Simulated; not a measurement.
# SiO2 (I4_122): further runs

The runs below take SiO2 through relaxation of cell and atoms, single point, with RPBE, r2SCAN+D3(BJ), PBE.

Everything below comes from runs of the program. Logs are shortened: lines on timing, memory, paths and dates and some standing lists are left out, and cuts for length are marked.

### 1 The structure

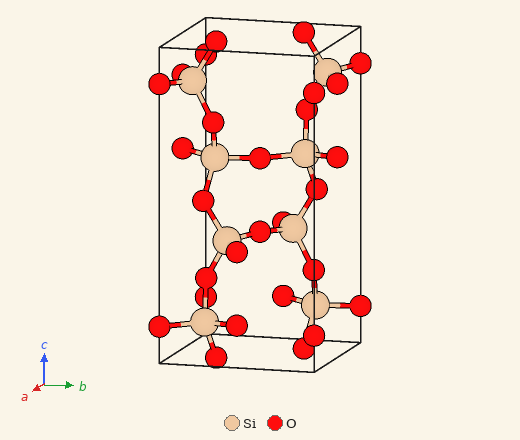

The structure, seen slightly off an axis (silicon light orange, oxygen red).

The cell comes from a database or a generator and needn't be the stable form of this composition.

### 2 Relaxation of cell and atoms, RPBE

Contents of input.yaml:

```yaml
crystal:
  lattice:
    - [-2.837898, 2.837898, 5.66021]
    - [2.837898, -2.837898, 5.66021]
    - [2.837898, 2.837898, -5.66021]
  atoms:
    - { symbol: Si, position: [0.875, 0.263618, 0.888618] }
    - { symbol: Si, position: [0.013618, 0.625, 0.888618] }
    - { symbol: Si, position: [0.736382, 0.125, 0.111382] }
    - { symbol: Si, position: [0.375, 0.986382, 0.111382] }
    - { symbol: O, position: [0.633727, 0.133727, 0.5] }
    - { symbol: O, position: [0.467877, 0.967877, 0.935754] }
    - { symbol: O, position: [0.032123, 0.532123, 0.064246] }
    - { symbol: O, position: [0.116273, 0.116273, 0.0] }
    - { symbol: O, position: [0.883727, 0.883727, 0.0] }
    - { symbol: O, position: [0.866273, 0.366273, 0.5] }
    - { symbol: O, position: [0.282123, 0.717877, 0.0] }
    - { symbol: O, position: [0.717877, 0.282123, 0.0] }
hamiltonian:
  xc: rpbe
  pseudopotentials: { kind: paw }
kpoints:
  mp_grid: { grid: [7, 7, 7] }
scf:
  occupations: { method: fermi_dirac, width: 0.05 }
output:
  forces: true
  stress: true
  eigenvalues: true
relax:
  f_tol: 0.01
  max_steps: 40
  cell: { stress_tol: 0.05 }
```

Potentials or basis: built-in PAW.

On the command line:

```sh
$ dft run input.yaml --threads 4 --pin off --max-ram 11264MiB --backend cpu --events-out ev --progress --plain --runs-dir out
```

The log of the run:

```text
Warning: RAYON_NUM_THREADS=4 ignored (pool sized by the plan → 4); use --threads N
Engine: dft, aarch64-unknown-linux-gnu
Pseudopotentials: kind: paw
Pseudopotential: Si, paw, valence charge 4, recommended cutoff 420 eV (normal), Si.paw
Pseudopotential: O, paw, valence charge 6, recommended cutoff 420 eV (normal), O.paw
Functional definition: RPBE
  parameter kappa = 0.804
  parameter beta = 0.06672455060314922
  exchange = rpbe_x(kappa = kappa, mu = beta*pi^2/3)
  correlation = pbe_c(beta = beta)
Crystal: 12 atoms, lattice volume = 182.342 Å³
Basis set: ecut = 420 eV, 3571 PW (Γ), exchange–correlation on 96×96×96 points (8 copies of the dense FFT grid, shifted against one another)
Bands: 44, of which v1, the nominal top of the filled ones, is band 32 counted from 1 (31 counted from 0)
Symmetry: 8 space group operations
Space group: I4122 (ITA 98), of the structure as read, at distance tolerance 5.7e-5 Å
k-points: 40 of 343 (time reversal used)
Non-local potential: Si, projectors of the file, l = 0: 2, l = 1: 2, l = 2: 2
Non-local potential: O, projectors of the file, l = 0: 2, l = 1: 2, l = 2: 1
PAW form: soft (Blöchl's): semilocal exchange-correlation on the pseudo side does not see the compensation charge
PAW frozen core: Si, regenerated for the run's functional, and the local potential with it (the file was generated under x = pbe(κ = 0.804, μ = 0.2195149727645171), c = pbe(β = 0.06672455060314922))
PAW frozen core: O, regenerated for the run's functional, and the local potential with it (the file was generated under x = pbe(κ = 0.804, μ = 0.2195149727645171), c = pbe(β = 0.06672455060314922))
PAW one-centre angular grid: Si, 110 points (default); XC on 64 Gauss nodes
PAW one-centre angular grid: O, 110 points (default); XC on 64 Gauss nodes
Initial density: superposition of atomic densities (neutral atoms: chi_scale 0, normalization atom), corrected by the library's trained network
Initial wavefunctions: pseudopotential atomic-orbital guess
Functional: x = rpbe, c = pbe(β = 0.06672455060314922)
SCF iter   1: F=—  HF=-7121.115128 eV  |F-HF|=—  |Δ(HF+E_count)|=         —  Δρ=3.18e-3  dr2=1.12e-2  ethr=1.77e-3  ⟨swp⟩=6.7  Hψ=9271  notcnv=0  defer=60
preconditioner: auto → Resta (q_TF=auto, 2.291 Å⁻¹)  ε∞=2.8  [insulator: Δε(μ)=4.987 eV  Ē_g=16.216 eV  σ=0.050 eV  W_gap=1.00  n_scr=36 (ndim 8)  ℏωp=22.0 eV  f_vac=0.266  D(μ)=0.00/eV (n_scr^D=0)  ε∞_Penn≈2.8]
SCF iter   2: F=—  HF=-7121.114130 eV  |F-HF|=—  |Δ(HF+E_count)|=   9.98e-4  Δρ=1.75e-3  dr2=2.43e-3  ethr=1.74e-5  ⟨swp⟩=2.0  Hψ=3267  notcnv=0  defer=209
SCF iter   3: F=—  HF=-7121.114729 eV  |F-HF|=—  |Δ(HF+E_count)|=   5.99e-4  Δρ=4.21e-4  dr2=3.25e-4  ethr=3.80e-6  ⟨swp⟩=2.0  Hψ=2713  notcnv=0  defer=209
SCF iter   4: F=—  HF=-7121.114715 eV  |F-HF|=—  |Δ(HF+E_count)|=   1.43e-5  Δρ=1.10e-4  dr2=1.67e-5  ethr=5.09e-7  ⟨swp⟩=2.0  Hψ=2668  notcnv=0  defer=209
SCF iter   5: F=—  HF=-7121.114651 eV  |F-HF|=—  |Δ(HF+E_count)|=   6.36e-5  Δρ=4.52e-5  dr2=3.17e-6  ethr=2.61e-8  ⟨swp⟩=2.0  Hψ=2575  notcnv=0  defer=209
SCF iter   6: F=—  HF=-7121.114652 eV  |F-HF|=—  |Δ(HF+E_count)|=   1.08e-6  Δρ=1.23e-5  dr2=2.74e-7  ethr=4.95e-9  ⟨swp⟩=2.0  Hψ=2522  notcnv=0  defer=209
SCF iter   7: F=-7121.114652 eV  HF=-7121.114652 eV  |F-HF|=1.67e-10  |Δ(HF+E_count)|=   1.90e-8  Δρ=2.84e-6  dr2=1.20e-8  ethr=1.56e-10  ⟨swp⟩=13.1  Hψ=9182  notcnv=0
SCF 1 converged in 7 iterations: F = -7121.114652 eV  dr2 = 1.20e-8
relax step   1: F+E_penalty+E_count = -7121.11465238 eV  Δ(F+E_penalty+E_count) = +0.000e0 eV  max|allowed force component| = 1.445e-1 eV/Å  Δτ_max = 0.0000 Å  P = +2.504 GPa  Ω = 182.342 Å³  (7 SCF iters, dr2 threshold 1.00e-7 eV, accepted)
[... 4 lines left out ...]
[... 60 lines left out ...]
[... 4 lines left out ...]
SCF 7 converged in 5 iterations: F = -7121.139884 eV  dr2 = 6.30e-11
relax step   7: F+E_penalty+E_count = -7121.13988377 eV  Δ(F+E_penalty+E_count) = -9.903e-4 eV  max|allowed force component| = 5.479e-3 eV/Å  Δτ_max = 0.0000 Å  P = +0.002 GPa  Ω = 186.239 Å³  stress off target by 4.44e-3 GPa  SCF on the basis re-selected at this cell (its energy is not comparable with the rows above)  (5 SCF iters)
[... 1 line left out ...]
SCF converged after 5 iterations
Free energy (F): -7121.139884 eV
Harris-Foulkes:  -7121.139884 eV  (|F-HF|=1.82e-12)
Internal energy: -7121.139884 eV  (E = F + TS)
E sigma→0 (E₀):  -7121.139884 eV
Fermi energy:    3.744141 eV
--- Per-component energies (eV) ---
  E_band       = -371.653760
  E_kinetic    = 1605.085700
  E_local      = -4855.796936  (includes V_loc(G=0)·N_el)
  E_nonlocal   = 468.197868
  E_hartree    = 1828.417685
  E_xc         = -819.031931
  E_vxc        = -947.315106  (∫ρ·V_xc dr)
  E_paw        = -3345.653582  (= ΣΔE_a)
  E_vpaw       = -298.680882  (= ΣTr[D̂ρ^β])
  E_aug_tail   = 0.020277  (compensation charges beyond the density's cutoff)
  E_ewald      = -2002.115822
  E_core_change = -0.263143  (= ΣΔE_core)
  E_smearing   = -0.000000  (= −TS)
  E_closure    = -0.000000  (closes the sum)
  Σ components = -7121.139884   (vs F -7121.139884, Δ=0.00e0)
--- Forces (eV/Å), atoms counted from 1 ---
  atom   1  Si     0.00422091     0.00000000    -0.00000000
  atom   2  Si     0.00000000     0.00422091     0.00000000
  atom   3  Si     0.00000000    -0.00422091    -0.00000000
  atom   4  Si    -0.00422091     0.00000000     0.00000000
  atom   5  O     -0.00000000     0.00000000    -0.00547900
  atom   6  O      0.00377073     0.00377073    -0.00000000
  atom   7  O     -0.00377073    -0.00377073     0.00000000
  atom   8  O      0.00000000     0.00000000     0.00547900
  atom   9  O      0.00000000     0.00000000    -0.00547900
  atom  10  O     -0.00000000     0.00000000     0.00547900
  atom  11  O      0.00377073    -0.00377073     0.00000000
  atom  12  O     -0.00377073     0.00377073    -0.00000000
  max |Σ_I F_I| component: 3.47e-18 eV/Å
--- Stress (GPa, compression-positive) ---
        0.004438       0.000000      -0.000000
        0.000000       0.004438      -0.000000
       -0.000000      -0.000000      -0.001452
  P = ⅓ Tr σ = 0.0025 GPa (0.025 kbar)
--- Band table (eV; the first three rows and the last of 40) ---
[... 4 lines left out ...]
--- Relaxed structure (5 steps of the walk, 5 accepted, 2 SCFs on fresh bases) ---
  F+E_penalty+E_count = -7121.13988377 eV   max|allowed force component| = 5.479e-3 eV/Å   (the final SCF, on the basis selected at the relaxed cell)
  cell:  # Å, volume = 186.2393 Å³
    - [-2.8615144825431527, 2.8615144825431527, 5.686166312069064]
    - [2.8615144825431527, -2.8615144825431527, 5.686166312069064]
    - [2.8615144825431527, 2.8615144825431527, -5.686166312069064]
  atoms:
    - { symbol: Si, position: [0.875, 0.2622772020552642, 0.8872772020552643] }
    - { symbol: Si, position: [0.012277202055264197, 0.625, 0.8872772020552643] }
    - { symbol: Si, position: [0.7377227979447357, 0.12499999999999997, 0.1127227979447358] }
    - { symbol: Si, position: [0.375, 0.9877227979447358, 0.1127227979447358] }
    - { symbol: O, position: [0.6329453126621943, 0.13294531266219436, 0.49999999999999994] }
    - { symbol: O, position: [0.46931261162570825, 0.969312611625708, 0.9386252232514163] }
    - { symbol: O, position: [0.030687388374291802, 0.5306873883742917, 0.06137477674858344] }
    - { symbol: O, position: [0.11705468733780565, 0.11705468733780565, -1.2734803159304439e-20] }
    - { symbol: O, position: [0.8829453126621946, 0.8829453126621946, -1.2734803159304157e-20] }
    - { symbol: O, position: [0.8670546873378056, 0.3670546873378057, 0.49999999999999994] }
    - { symbol: O, position: [0.28068738837429175, 0.7193126116257083, 0.0] }
    - { symbol: O, position: [0.7193126116257083, 0.28068738837429175, 0.0] }
```

Wall time 55 s (4 threads of Arm Neoverse V2, shared host); peak memory 0.64 GiB.

What came out:

```
Free energy                            : -7121.1399 eV
Relaxed volume                         : 15.52 Å³/atom
Relaxed cell                           : a = 6.979 Å, b = 6.979 Å, c = 6.979 Å, α = 131.59°, β = 131.59°, γ = 70.88°
Space group after relaxing (to 0.05 Å) : I4_122 (No. 98)
Energy gained by relaxing              : 2.1 meV/atom
Ionic steps                            : 7
Pressure after relaxing                : 0.0 GPa
Largest force after relaxing           : 0.005 eV/Å
Band gap on the k mesh                 : 4.89 eV, direct
```

Forces on the atoms (eV/Å):
```
Si   0.004  0.000  0.000
Si   0.000  0.004  0.000
Si   0.000 -0.004  0.000
Si  -0.004  0.000  0.000
O    0.000  0.000 -0.005
O    0.004  0.004  0.000
O   -0.004 -0.004  0.000
O    0.000  0.000  0.005
O    0.000  0.000 -0.005
O    0.000  0.000  0.005
O    0.004 -0.004  0.000
O   -0.004  0.004  0.000
```

Step by step:
| step | energy change (eV) | largest force (eV/Å) | volume (Å³) |
| --- | --- | --- | --- |
| 1 | 0.0000 | 0.2043 | 182.34 |
| 2 | -0.0124 | 0.1111 | 184.06 |
| 3 | -0.0136 | 0.0186 | 185.92 |
| 4 | -0.0139 | 0.0049 | 185.85 |
| 5 | -0.0251 | 0.0048 | 185.85 |
| 6 | -0.0242 | 0.0055 | 186.24 |
| 7 | -0.0252 | 0.0055 | 186.24 |

Final structure:
```
Si O
1.0
    -2.86151    2.86151    5.68617
     2.86151   -2.86151    5.68617
     2.86151    2.86151   -5.68617
Si O
4 8
Direct
  0.87500 0.26228 0.88728
  0.01228 0.62500 0.88728
  0.73772 0.12500 0.11272
  0.37500 0.98772 0.11272
  0.63295 0.13295 0.50000
  0.46931 0.96931 0.93863
  0.03069 0.53069 0.06137
  0.11705 0.11705 0.00000
  0.88295 0.88295 0.00000
  0.86705 0.36705 0.50000
  0.28069 0.71931 0.00000
  0.71931 0.28069 0.00000
```

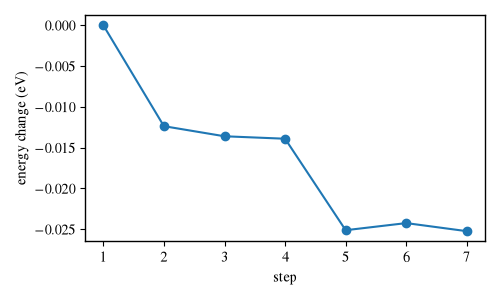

Energy along the run.

Caveat: odd divisions of the mesh miss points on the zone boundary, where band edges often lie, so the gap on the mesh can be too wide; the plane-wave basis is chosen anew once the cell has moved, so the energies of steps on either side of that aren't comparable; the pressure holds a Pulay correction of +0.4 GPa for the finite cutoff; the PAW data sets come from PBE, with cores solved anew for the run's functional, which leaves a small shift of forces and pressure.

### 3 Relaxation of cell and atoms, r2SCAN+D3(BJ)

Changes to input.yaml since step 2:

```diff
@@ -19,4 +19,5 @@
 hamiltonian:
-  xc: rpbe
+  xc: r2scan
   pseudopotentials: { kind: paw }
+  dispersion: d3bj
 kpoints:
```

Potentials or basis: built-in PAW.

On the command line:

```sh
$ dft run input.yaml --threads 4 --pin off --max-ram 11264MiB --backend cpu --events-out ev --progress --plain --runs-dir out
```

It took 93 s on 4 threads of Arm Neoverse V2, shared host; peak memory 1.2 GiB.

It converged, with:

```
Free energy                            : -7119.1726 eV
Relaxed volume                         : 14.59 Å³/atom
Relaxed cell                           : a = 6.861 Å, b = 6.861 Å, c = 6.861 Å, α = 131.95°, β = 131.95°, γ = 70.30°
Space group after relaxing (to 0.05 Å) : I4_122 (No. 98)
Energy gained by relaxing              : 7.9 meV/atom
Ionic steps                            : 6
Pressure after relaxing                : 0.0 GPa
Band gap on the k mesh                 : 5.58 eV, direct
```

Forces in eV/Å, atoms in the order of the input:
```
Si   0.003  0.000  0.000
Si   0.000  0.003  0.000
Si   0.000 -0.003  0.000
Si  -0.003  0.000  0.000
O    0.000  0.000  0.000
O    0.001  0.001  0.000
O   -0.001 -0.001  0.000
O    0.000  0.000  0.000
O    0.000  0.000  0.000
O    0.000  0.000  0.000
O    0.001 -0.001  0.000
O   -0.001  0.001  0.000
```

The path:
| step | energy change (eV) | largest force (eV/Å) | volume (Å³) |
| --- | --- | --- | --- |
| 1 | 0.0000 | 0.4447 | 182.34 |
| 2 | -0.0693 | 0.2433 | 179.06 |
| 3 | -0.0978 | 0.0386 | 175.11 |
| 4 | -0.0982 | 0.0470 | 174.94 |
| 5 | -0.0983 | 0.0025 | 175.04 |
| 6 | -0.0954 | 0.0026 | 175.04 |

Final structure:
```
Si O
1.0
    -2.79303    2.79303    5.60937
     2.79303   -2.79303    5.60937
     2.79303    2.79303   -5.60937
Si O
4 8
Cartesian
  0.7900 4.1895 1.4023
  4.1895 0.7900 -1.4023
  -1.3965 2.0030 4.2070
  2.0030 -1.3965 7.0117
  0.0000 2.7930 1.5135
  3.9945 1.2015 2.8047
  1.5916 -1.2015 2.8047
  0.0000 0.0000 1.2912
  0.0000 0.0000 9.9276
  0.0000 2.7930 4.0959
  1.2015 -1.2015 5.6094
  -1.2015 1.2015 5.6094
```

Levels at points of the mesh, in eV from the valence-band top:
| k point | band 28 | band 29 | band 30 | band 31 | band 32 | band 33 | band 34 | band 35 | band 36 | band 37 |
| --- | --- | --- | --- | --- | --- | --- | --- | --- | --- | --- |
| (0.00, 0.00, 0.00) | -1.63 | -0.73 | -0.73 | -0.26 | 0.00 | 5.58 | 8.35 | 8.51 | 9.66 | 9.66 |

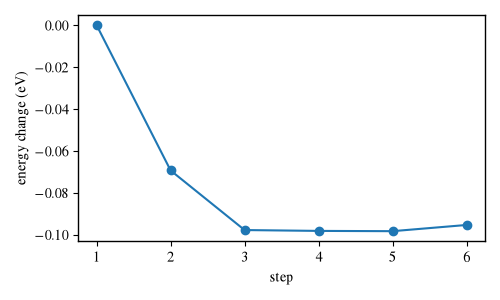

Energy along the run.

Caveat: odd divisions of the mesh miss points on the zone boundary, where band edges often lie, so the gap on the mesh can be too wide; the plane-wave basis is chosen anew once the cell has moved, so the energies of steps on either side of that aren't comparable; the PAW data sets come from PBE, with cores solved anew for the run's functional, which leaves a small shift of forces and pressure; the dispersion damping was fitted for another functional or another form of the correction.

### 4 Single point, PBE

Changes to input.yaml since step 3:

```diff
@@ -19,5 +19,4 @@
 hamiltonian:
-  xc: r2scan
+  xc: pbe
   pseudopotentials: { kind: paw }
-  dispersion: d3bj
 kpoints:
@@ -26,2 +25,4 @@
   occupations: { method: fermi_dirac, width: 0.05 }
+basis:
+  ecutwfc: "350 eV"
 output:
@@ -30,5 +31 @@
   eigenvalues: true
-relax:
-  f_tol: 0.01
-  max_steps: 40
-  cell: { stress_tol: 0.05 }
```

On the command line:

```sh
$ dft run input.yaml --threads 4 --pin off --max-ram 11264MiB --backend cpu --events-out ev --progress --plain --runs-dir out
```

Run time: 5 s. Hardware: 4 threads of Arm Neoverse V2, shared host; peak memory 0.52 GiB.

Results (log left out):

| Item | Value |
| --- | --- |
| Free energy | -7093.9339 eV |
| Pressure | -0.2 GPa |
| Largest force | 0.023 eV/Å |
| Band gap on the k mesh | 4.83 eV, direct |

Forces on the atoms (eV/Å):
```
Si   0.007  0.000  0.000
Si   0.000  0.007  0.000
Si   0.000 -0.007  0.000
Si  -0.007  0.000  0.000
O    0.000  0.000 -0.005
O    0.016  0.016  0.000
O   -0.016 -0.016  0.000
O    0.000  0.000  0.005
O    0.000  0.000 -0.005
O    0.000  0.000  0.005
O    0.016 -0.016  0.000
O   -0.016  0.016  0.000
```

Stress tensor (GPa, compression positive):
```
-0.07  0.00  0.00
 0.00 -0.07  0.00
 0.00  0.00 -0.36
```

Levels at points of the mesh, in eV from the valence-band top:
| k point | band 30 | band 31 | band 32 | band 33 | band 34 | band 35 |
| --- | --- | --- | --- | --- | --- | --- |
| (0.00, 0.00, 0.00) | -0.66 | -0.24 | 0.00 | 4.83 | 7.26 | 7.30 |

Caveat: odd divisions of the mesh miss points on the zone boundary, where band edges often lie, so the gap on the mesh can be too wide; the pressure holds a Pulay correction of +5.2 GPa for the finite cutoff; the cutoff lies under the one recommended for these potentials. A hybrid or GW would open this gap; PBE tends to underestimate it.

### 5 Single point, PBE

Changes to input.yaml since step 4:

```diff
@@ -22,7 +22,5 @@
 kpoints:
-  mp_grid: { grid: [7, 7, 7] }
+  mp_grid: { grid: [5, 5, 5] }
 scf:
   occupations: { method: fermi_dirac, width: 0.05 }
-basis:
-  ecutwfc: "350 eV"
 output:
```

On the command line:

```sh
$ dft run input.yaml --threads 4 --pin off --max-ram 11264MiB --backend cpu --events-out ev --progress --plain --runs-dir out
```

Wall time 2.6 s (4 threads of Arm Neoverse V2, shared host); peak memory 0.51 GiB.

The run converged. Its results:

```yaml
Free_energy: -7094.6325 eV
Pressure: -0.1 GPa
Largest_force: 0.011 eV/Å
Band_gap_on_the_k_mesh: 4.84 eV, direct
```

Forces in eV/Å, atoms in the order of the input:
```
Si   0.008  0.000  0.000
Si   0.000  0.008  0.000
Si   0.000 -0.008  0.000
Si  -0.008  0.000  0.000
O    0.000  0.000  0.000
O    0.008  0.008  0.000
O   -0.008 -0.008  0.000
O    0.000  0.000  0.000
O    0.000  0.000  0.000
O    0.000  0.000  0.000
O    0.008 -0.008  0.000
O   -0.008  0.008  0.000
```

Stress tensor (GPa, compression positive):
```
 0.05  0.00  0.00
 0.00  0.05  0.00
 0.00  0.00 -0.27
```

Levels at points of the mesh, in eV from the valence-band top:
| k point | band 28 | band 29 | band 30 | band 31 | band 32 | band 33 | band 34 | band 35 | band 36 | band 37 |
| --- | --- | --- | --- | --- | --- | --- | --- | --- | --- | --- |
| (0.00, 0.00, 0.00) | -1.48 | -0.67 | -0.67 | -0.24 | 0.00 | 4.84 | 7.26 | 7.30 | 8.88 | 8.88 |

Caveat: odd divisions of the mesh miss points on the zone boundary, where band edges often lie, so the gap on the mesh can be too wide; the pressure holds a Pulay correction of +0.5 GPa for the finite cutoff.

### 6 Summary

| task | level | cell | k mesh | cutoff (eV) | gap on the mesh (eV) | pressure (GPa) | relaxed volume (Å³/atom) | largest force (eV/Å) |
| --- | --- | --- | --- | --- | --- | --- | --- | --- |
| relaxation of cell and atoms | RPBE | relaxed | 7 × 7 × 7 | 420 | 4.89 | 0.0 | 15.52 | 0.01 |
| relaxation of cell and atoms | r2SCAN+D3(BJ) | relaxed | 7 × 7 × 7 | 500 | 5.58 | 0.0 | 14.59 | - |
| single point | PBE | as given | 7 × 7 × 7 | 350 | 4.83 | -0.2 | - | 0.02 |
| single point | PBE | as given | 5 × 5 × 5 | 420 | 4.84 | -0.1 | - | 0.01 |

Alike in all rows: potentials or basis built-in PAW; no spin polarisation; smearing fermi-dirac 0.05 eV.

Caveats: odd divisions of the mesh miss points on the zone boundary, where band edges often lie, so the gap on the mesh can be too wide; the plane-wave basis is chosen anew once the cell has moved, so the energies of steps on either side of that aren't comparable (some runs); the PAW data sets come from PBE, with cores solved anew for the run's functional, which leaves a small shift of forces and pressure (some runs); the dispersion damping was fitted for another functional or another form of the correction (some runs); the pressure holds a Pulay correction of +5.2 GPa for the finite cutoff (some runs); the cutoff lies under the one recommended for these potentials (some runs).

Total energies depend on the potentials used, so only differences within one code and one set of settings carry meaning.
